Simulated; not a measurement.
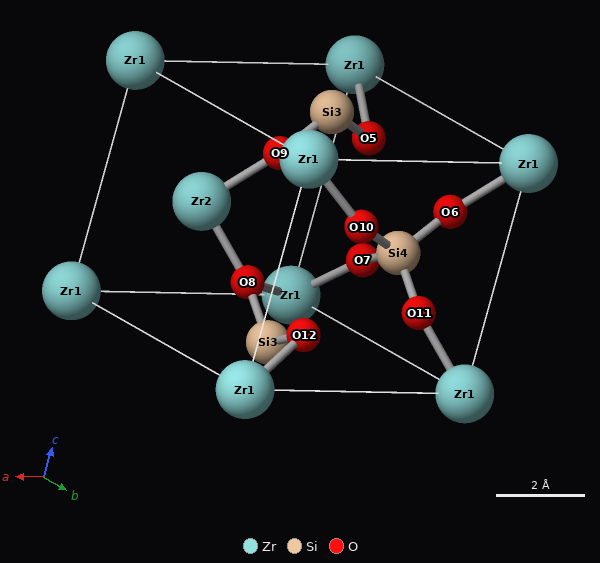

Fig. 1: The input geometry (ball-and-stick view of the cell of the calculation, seen at an oblique angle; atoms are numbered from 1 in the order of the input).

## Single-point calculation, with input and output: ZrSiO₄

System: ZrSiO₄ (I4₁/amd, 12 atoms in the cell).
Method: DFT PBE, scalar-relativistic, plane waves, PAW, no spin polarisation.

The structure derives from a Materials Project entry. Figures and captions count atoms from 1; the log counts them from 0 in places.

### Input file
```yaml
crystal:
  lattice:
    - [-3.3099207021, 3.3099207021, 2.9976661022]
    - [3.3099207021, -3.3099207021, 2.9976661022]
    - [3.3099207021, 3.3099207021, -2.9976661022]
  atoms:
    - { symbol: Zr, position: [0.0, 0.0, 0.0] }
    - { symbol: Zr, position: [0.75, 0.25, 0.5] }
    - { symbol: Si, position: [0.5, 0.5, 0.0] }
    - { symbol: Si, position: [0.25, 0.75, 0.5] }
    - { symbol: O, position: [0.13667733, 0.32070008, 0.81597725] }
    - { symbol: O, position: [0.07070008, 0.75472283, 0.68402275] }
    - { symbol: O, position: [0.07070008, 0.38667733, 0.31597725] }
    - { symbol: O, position: [0.50472283, 0.32070008, 0.18402275] }
    - { symbol: O, position: [0.67929992, 0.49527717, 0.81597725] }
    - { symbol: O, position: [0.61332267, 0.92929992, 0.68402275] }
    - { symbol: O, position: [0.24527717, 0.92929992, 0.31597725] }
    - { symbol: O, position: [0.67929992, 0.86332267, 0.18402275] }
basis:
  ecutwfc: 420
kpoints:
  mp_grid: { grid: [4, 4, 4] }
hamiltonian:
  xc: pbe
scf:
  occupations: { method: gaussian, width: 0.1 }
output:
  forces: true
  stress: true
  eigenvalues: true
```

Machine: 8 threads of Arm Neoverse V1, 24 GiB of memory available, shared host.

Launch command:
```bash
dft run input.yaml --threads 8 --pin off --max-ram 16384MiB --backend cpu --events-out ev --progress --plain --runs-dir out
```

### What the program printed
```
Engine: dft, aarch64-unknown-linux-gnu
Pseudopotentials: kind: paw
Pseudopotential: Zr, paw, valence charge 12, recommended cutoff 420 eV (normal), Zr.paw
Pseudopotential: Si, paw, valence charge 4, recommended cutoff 420 eV (normal), Si.paw
Pseudopotential: O, paw, valence charge 6, recommended cutoff 420 eV (normal), O.paw
Functional definition: PBE
  parameter kappa = 0.804
  parameter beta = 0.06672455060314922
  exchange = pbe_x(kappa = kappa, mu = beta*pi^2/3)
  correlation = pbe_c(beta = beta)
Crystal: 12 atoms, lattice volume = 131.365 Å³
Basis set: ecut = 420 eV, 2547 PW (Γ), exchange–correlation on 80×80×80 points (8 copies of the dense FFT grid, shifted against one another)
Bands: 52, of which v1, the nominal top of the filled ones, is band 40 counted from 1 (39 counted from 0)
Symmetry: 16 space group operations
Space group: I41/amd (ITA 141), of the structure as read, at distance tolerance 5.1e-5 Å
k-points: 13 of 64
Non-local potential: Zr, projectors of the file, l = 0: 3, l = 1: 2, l = 2: 2, l = 3: 2
Non-local potential: Si, projectors of the file, l = 0: 2, l = 1: 2, l = 2: 2
Non-local potential: O, projectors of the file, l = 0: 2, l = 1: 2, l = 2: 1
PAW form: soft (Blöchl's): semilocal exchange-correlation on the pseudo side does not see the compensation charge
PAW one-centre angular grid: Zr, 590 points (default); XC on 64 Gauss nodes
PAW one-centre angular grid: Si, 110 points (default); XC on 64 Gauss nodes
PAW one-centre angular grid: O, 110 points (default); XC on 64 Gauss nodes
Initial density: superposition of atomic densities (neutral atoms: chi_scale 0, normalization atom), corrected by the library's trained network
Initial wavefunctions: pseudopotential atomic-orbital guess
Functional: x = pbe(κ = 0.804, μ = 0.2195149727645171), c = pbe(β = 0.06672455060314922)
SCF iter   1: F=—  HF=-14196.389028 eV  |F-HF|=—  |Δ(HF+E_count)|=         —  Δρ=2.50e-3  dr2=2.80e-3  ethr=1.77e-3  ⟨swp⟩=6.8  Hψ=2833  notcnv=0
preconditioner: auto → Resta (q_TF=auto, 2.512 Å⁻¹)  ε∞=4.0  [insulator: Δε(μ)=4.702 eV  Ē_g=16.267 eV  σ=0.100 eV  W_gap=1.00  n_scr=42 (ndim 8)  ℏωp=28.2 eV  f_vac=0.006  D(μ)=0.00/eV (n_scr^D=0)  ε∞_Penn≈4.0]
SCF iter   2: F=—  HF=-14196.389967 eV  |F-HF|=—  |Δ(HF+E_count)|=   9.39e-4  Δρ=1.38e-3  dr2=6.20e-4  ethr=3.50e-6  ⟨swp⟩=2.0  Hψ=1300  notcnv=0
SCF iter   3: F=—  HF=-14196.390841 eV  |F-HF|=—  |Δ(HF+E_count)|=   8.74e-4  Δρ=4.75e-4  dr2=6.86e-5  ethr=7.75e-7  ⟨swp⟩=2.1  Hψ=1018  notcnv=0
automatic band count: iteration 3 solves 49 bands in place of 52: the levels show a gap, and the empty bands left out lie too high to hold charge; the band table lists the bands solved (type scf.n_extra_bands for more)
SCF iter   4: F=—  HF=-14196.391043 eV  |F-HF|=—  |Δ(HF+E_count)|=   2.02e-4  Δρ=9.87e-5  dr2=1.32e-5  ethr=8.58e-8  ⟨swp⟩=2.0  Hψ=1124  notcnv=0
SCF iter   5: F=—  HF=-14196.391044 eV  |F-HF|=—  |Δ(HF+E_count)|=   1.47e-6  Δρ=4.41e-5  dr2=3.05e-6  ethr=1.65e-8  ⟨swp⟩=2.0  Hψ=966  notcnv=0
SCF iter   6: F=-14196.391044 eV  HF=-14196.391044 eV  |F-HF|=3.65e-8  |Δ(HF+E_count)|=   3.69e-7  Δρ=6.78e-6  dr2=6.55e-8  ethr=1.25e-10  ⟨swp⟩=6.8  Hψ=2945  notcnv=0
SCF 1 converged in 6 iterations: F = -14196.391044 eV  dr2 = 6.55e-8
  greatest PAW one-centre occupation: 0.995 electrons in one spin orbital (limit 2), on the Zr atom at site 1 (counted from 0), in its partial waves of l = 0
```

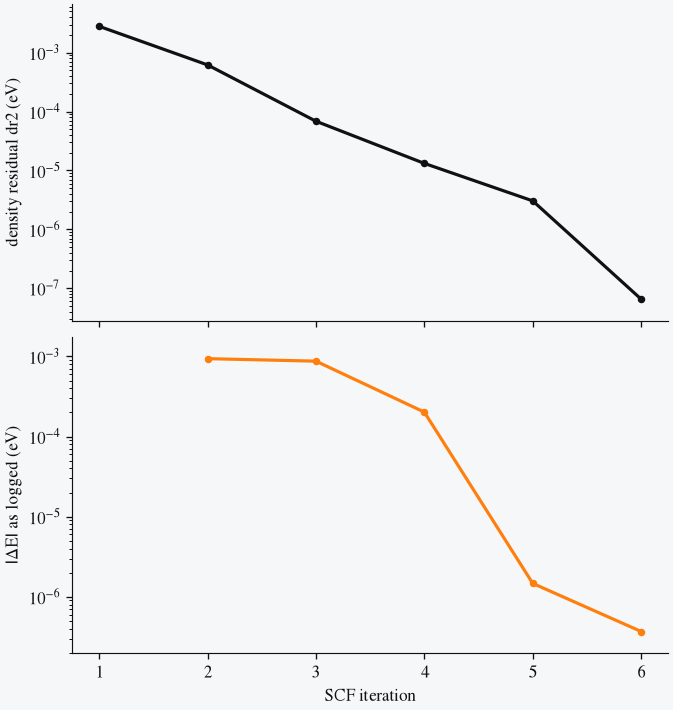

Fig. 2: Convergence of the self-consistent field: density residual dr2 and size of the energy change against the SCF iteration. The residual falls at every step.

```
SCF converged after 6 iterations
Free energy (F): -14196.391044 eV
Harris-Foulkes:  -14196.391044 eV  (|F-HF|=3.65e-8)
Internal energy: -14196.391044 eV  (E = F + TS)
E sigma→0 (E₀):  -14196.391044 eV
Fermi energy:    10.382824 eV
--- Per-component energies (eV) ---
  E_band       = -270.329030
  E_kinetic    = 2180.319885
  E_local      = -4307.246047  (includes V_loc(G=0)·N_el)
  E_nonlocal   = 583.457244
  E_hartree    = 1483.394518
  E_xc         = -1033.453776
  E_vxc        = -1241.134913  (∫ρ·V_xc dr)
  E_paw        = -8199.729015  (= ΣΔE_a)
  E_vpaw       = -452.527430  (= ΣTr[D̂ρ^β])
  E_aug_tail   = 0.020031  (compensation charges beyond the density's cutoff)
  E_ewald      = -4903.153884
  E_smearing   = -0.000000  (= −TS)
  E_closure    = 0.000000  (closes the sum)
  Σ components = -14196.391044   (vs F -14196.391044, Δ=0.00e0)
--- Forces (eV/Å), atoms counted from 1 ---
  atom   1  Zr    -0.00000000    -0.00000000     0.00000000
  atom   2  Zr    -0.00000000     0.00000000     0.00000000
  atom   3  Si     0.00000000     0.00000000     0.00000000
  atom   4  Si     0.00000000    -0.00000000     0.00000000
  atom   5  O      0.00000000    -0.24663682    -0.19289627
  atom   6  O      0.24663682     0.00000000    -0.19289627
  atom   7  O     -0.24663682     0.00000000    -0.19289627
  atom   8  O      0.00000000     0.24663682    -0.19289627
  atom   9  O     -0.24663682     0.00000000     0.19289627
  atom  10  O      0.00000000     0.24663682     0.19289627
  atom  11  O     -0.00000000    -0.24663682     0.19289627
  atom  12  O      0.24663682     0.00000000     0.19289627
  max |Σ_I F_I| component: 2.78e-17 eV/Å
--- Stress (GPa, compression-positive) ---
        5.116798      -0.000000       0.000000
       -0.000000       5.116798      -0.000000
        0.000000      -0.000000       5.264436
  P = ⅓ Tr σ = 5.1660 GPa (51.660 kbar)
--- Band table (eV; the first three rows and the last of 13) ---
  k-point 0: bands = ["-39.6087", "-39.5811", "-17.8755", "-17.8755", "-17.7536", "-17.7081", "-17.5977", "-17.5977", "-10.9605", "-10.0907", "-9.2045", "-9.0186", "-8.6542", "-8.6542", "-8.4750", "-8.4750", "0.6555", "2.2045", "2.3108", "2.8173", "2.8173", "3.4609", "3.9683", "4.0137", "4.9283", "4.9556", "4.9556", "5.1000", "5.6075", "5.6075", "6.4562", "6.4562", "7.1885", "7.1885", "7.2259", "7.3558", "7.4692", "7.4714", "7.4714", "8.0238", "12.9530", "13.3128", "13.3963", "13.3963", "14.2244", "14.4073", "14.5169", "14.6783", "14.6783"]
  k-point 1: bands = ["-39.6047", "-39.5851", "-17.8886", "-17.8402", "-17.7747", "-17.6928", "-17.6447", "-17.5780", "-10.7473", "-10.1003", "-9.1010", "-8.9774", "-8.7683", "-8.7206", "-8.6760", "-8.5846", "1.0980", "2.4453", "2.6823", "2.7906", "2.8348", "3.9222", "4.0661", "4.2786", "4.2853", "4.3745", "5.0281", "5.2238", "5.4500", "5.7119", "6.3112", "6.6272", "6.8781", "6.9850", "7.0440", "7.1632", "7.1657", "7.2845", "7.4397", "7.7820", "12.8350", "13.0050", "13.3993", "13.4152", "14.2307", "14.2928", "14.6932", "14.9502", "15.2402"]
  k-point 2: bands = ["-39.5949", "-39.5949", "-17.8593", "-17.8593", "-17.7482", "-17.7482", "-17.6074", "-17.6074", "-10.3085", "-10.3085", "-8.8917", "-8.8917", "-8.8714", "-8.8714", "-8.8360", "-8.8360", "2.0489", "2.0489", "3.2131", "3.2131", "3.3560", "3.3560", "3.6758", "3.6758", "4.6270", "4.6270", "5.2534", "5.2534", "5.5224", "5.5224", "6.0703", "6.0703", "6.7224", "6.7224", "7.0367", "7.0367", "7.0945", "7.0945", "7.4215", "7.4215", "12.7692", "12.7692", "13.7313", "13.7313", "13.7567", "13.7567", "15.0912", "15.0912", "16.5022"]
  k-point 12: bands = ["-39.5949", "-39.5949", "-17.8964", "-17.8964", "-17.7337", "-17.7337", "-17.5808", "-17.5808", "-10.4918", "-10.4918", "-9.1638", "-9.1638", "-8.5767", "-8.5767", "-8.5627", "-8.5627", "1.2229", "1.2229", "3.0826", "3.0826", "3.2965", "3.2965", "4.4210", "4.4210", "4.9500", "4.9500", "5.1763", "5.1763", "6.1523", "6.1523", "6.2521", "6.2521", "6.4885", "6.4885", "6.6779", "6.6779", "6.9163", "6.9163", "7.2517", "7.2517", "13.4626", "13.4626", "13.8202", "13.8202", "13.8933", "13.8933", "14.6562", "14.6562", "15.4900"]
```

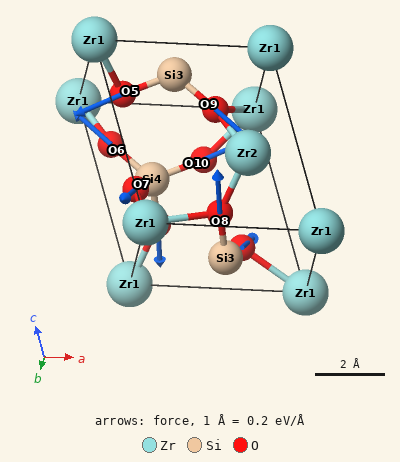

Fig. 3: Forces on the atoms as blue arrows (ball-and-stick view of the cell of the calculation, seen at an oblique angle; atoms are numbered from 1 in the order of the input). The largest act on all 8 O atoms (0.31 eV/Å). The geometry is not a stationary point of this energy.

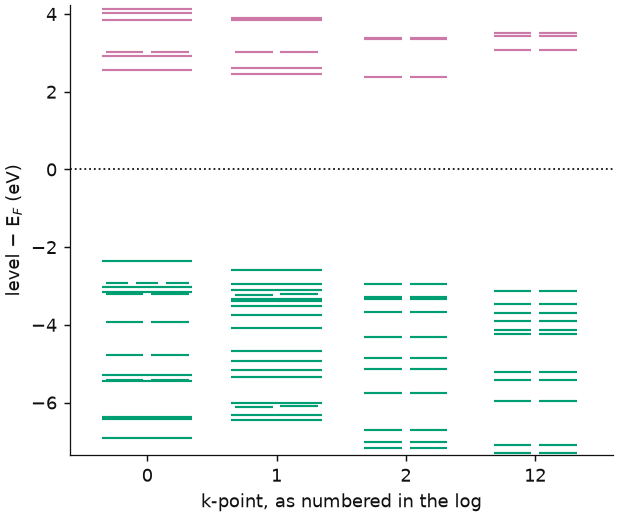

Fig. 4: Kohn–Sham levels near the Fermi level (dotted) at the few k-points that the log prints; levels within 0.02 eV of each other stand side by side. Among these points the highest filled and lowest empty levels are 4.75 eV apart; the gap on the full mesh, 4.72 eV, has an edge at a point that isn't printed.

### Results in brief

- outcome: converged
- space group (tolerance 0.01 Å): I4₁/amd (141)
- electrons treated: 80
- free energy: −14196.3910 eV
- Fermi energy: 10.383 eV
- gap on the k-point mesh: 4.72 eV
- pressure: 5.17 GPa
- largest force (length of the vector): 0.313 eV/Å
- wall time: 1 s (CPU time 6.3 s)
- peak memory: 0.66 GiB

### Remarks

The cell is under a pressure of 5.2 GPa at this level, so it is not at its equilibrium volume.
